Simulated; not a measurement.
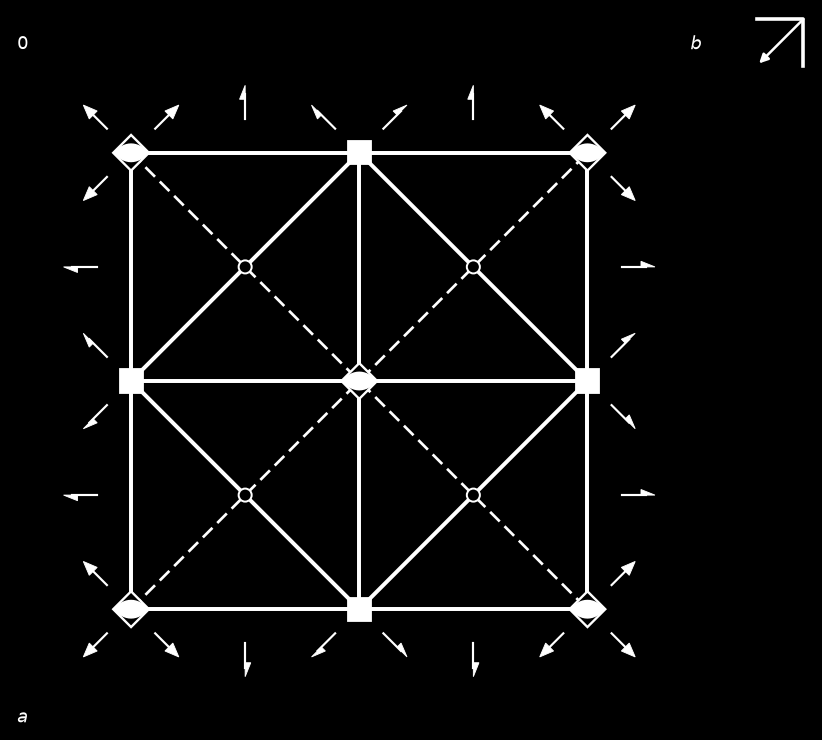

Symmetry elements of a space group, projected down c, computed from the operations of a computed or model structure of composition MnAlGe.

Graphical symbols as in the International Tables (origin upper left, heights as fractions; handed screw axes are marked by their printed symbols).

Identify the space group.

Answer. P4/nmm, No. 129, origin choice 1; primitive tetragonal, point group 4/mmm, 16 general positions a cell.

List the elements shown.

Answer. −4 axes along c at (0, 0; inversion point at height 0), (1/2, 1/2; inversion point at height 0); 4 axes along c at (0, 1/2), (1/2, 0); inversion centres at (1/4, 1/4), (1/4, 3/4), (3/4, 1/4), (3/4, 3/4); in-plane glide planes holding c and [1 1 0] or [−1 1 0]; mirror planes holding c and [1 1 0] or [−1 1 0]; mirror planes normal to a, at x = 0, 1/2; mirror planes normal to b, at y = 0, 1/2; an n glide plane normal to c at height 0; 2 axes along [1 1 0] at height 0; 2 axes along [−1 1 0] at height 0; 2₁ axes along [1 1 0] at height 0; 2₁ axes along [−1 1 0] at height 0; 2₁ axes along a at height 0; 2₁ axes along b at height 0. Heights repeat every half period; positions are (a, b) fractions, modulo 1.

Write the general positions (in any order).

Answer. x, y, z; −y+1/2, x+1/2, z; −x, −y, z; y+1/2, −x+1/2, z; x+1/2, −y+1/2, −z; −y, −x, −z; −x+1/2, y+1/2, −z; y, x, −z; −x+1/2, −y+1/2, −z; y, −x, −z; x+1/2, y+1/2, −z; −y, x, −z; −x, y, z; y+1/2, x+1/2, z; x, −y, z; −y+1/2, −x+1/2, z

Run time: a run of the PBE cell relaxation behind this (6 atoms in its input) took 6.4 min of wall time on one thread of Intel Xeon at 2.5 GHz (Skylake/Cascade Lake), with a peak memory of 0.74 GiB. The command was `dft run input.yaml --threads 1 --pin off --max-ram 2560MiB --backend cpu --events-out ev --progress --plain --runs-dir out`. The host was shared, so the time is rough. The program was a development build.
